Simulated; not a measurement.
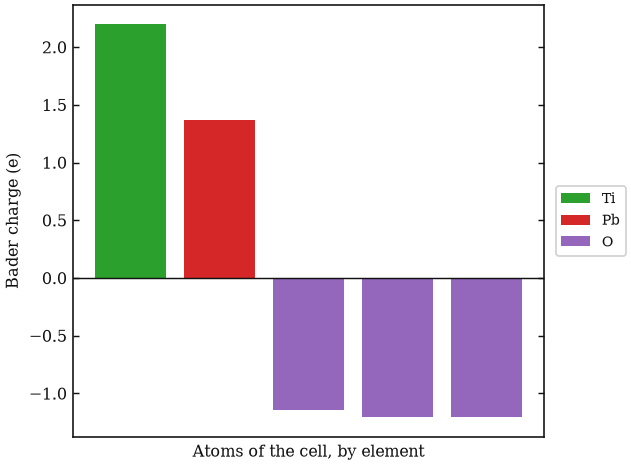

Bader charges of the atoms (positive: electrons lost).

System: TiPbO₃, space group P4mm (No. 99), 5 atoms in the cell.

DFT with PBEsol, PAW plane waves, no spin polarisation, 7×7×6 k mesh, Fermi-Dirac smearing of 0.1 eV.

Q: What are the charges by element?

A: The Bader charges are Ti +2.20 e, Pb +1.37 e and O from −1.21 to −1.15 e. Summed over the cell, Ti gives up most (2.2 e) and O takes most (3.6 e).

Spin-orbit coupling is left out, which matters for Pb.

Run time: the run behind this (5 atoms in its input) took 37 s (wall time) on one thread (processor not recorded). The program was a development build.
